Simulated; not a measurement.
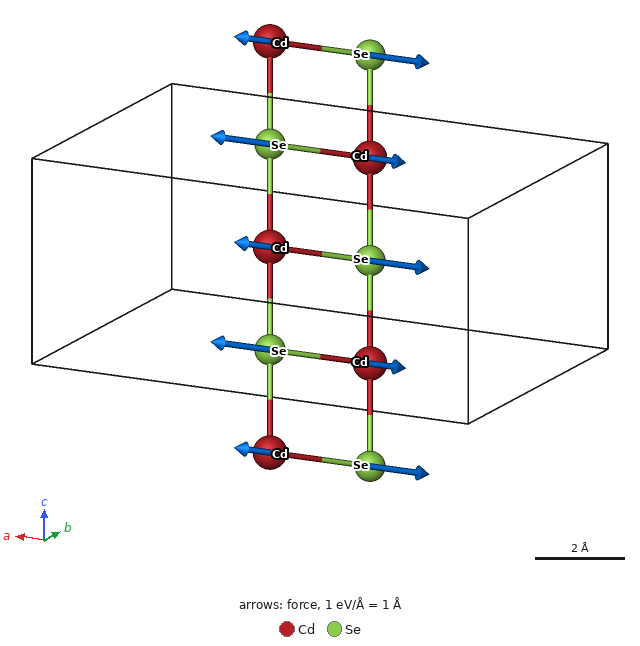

Starting geometry of a wire of composition CdSe with the computed forces as blue arrows. Style: ball-and-stick. Shown: the cell of the calculation, with the vacuum cut short, from a free direction.

Case: ladder chain of atoms.

All numbers below come from DFT PBE, scalar-relativistic, plane waves, PAW. Settings: plane-wave cutoff 420 eV; k-point mesh 1 × 1 × 14; occupations gaussian; smearing width 0.05 eV; collinear spin; cell relaxed at fixed a, b, alpha, beta, gamma; force threshold 0.01 eV/Å; at most 45 steps.

Q: What follows when this structure is relaxed?

A: It isn't relaxed: the largest force vector, on Se atoms, is 1.51 eV/Å. The final displacements follow the starting forces only in part (cosine between the two patterns 0.52). The largest moves relative to the structure's centre, 0.74 Å, are those of Se atoms. Largest moves by element: Se 0.74 Å, Cd 0.39 Å. Along the periodic axis the drawn cell goes c 4.830 → 4.611 Å (−4.5 %). Near-neighbour distances that change, for instance: Cd–Se 2.536 → 2.890 Å, Cd–Se 2.415 → 2.567 Å. Among the angles between lasting bonds that change: Cd–Se–Cd 180.0° → 127.8°, Se–Cd–Se 180.0° → 127.8°, Cd–Se–Cd 90.0° → 63.9°. The energy falls by 1.031 eV per cell of the calculation in 8 accepted moves (10 points after the start). The largest force component goes from 1.5 to 0.0086 eV/Å. The line search rejected the trial step at point 6 of the run, counted from 0. At 1 point the geometry stayed and the basis and grid were re-selected for the new cell (energy shift of 1.2 meV per cell of the calculation at most each time). The program noted that the starting moments weren't kept. The run took 3.9 min on 2 threads of Arm Neoverse V1, with other jobs on the host, peak memory 0.91 GiB.
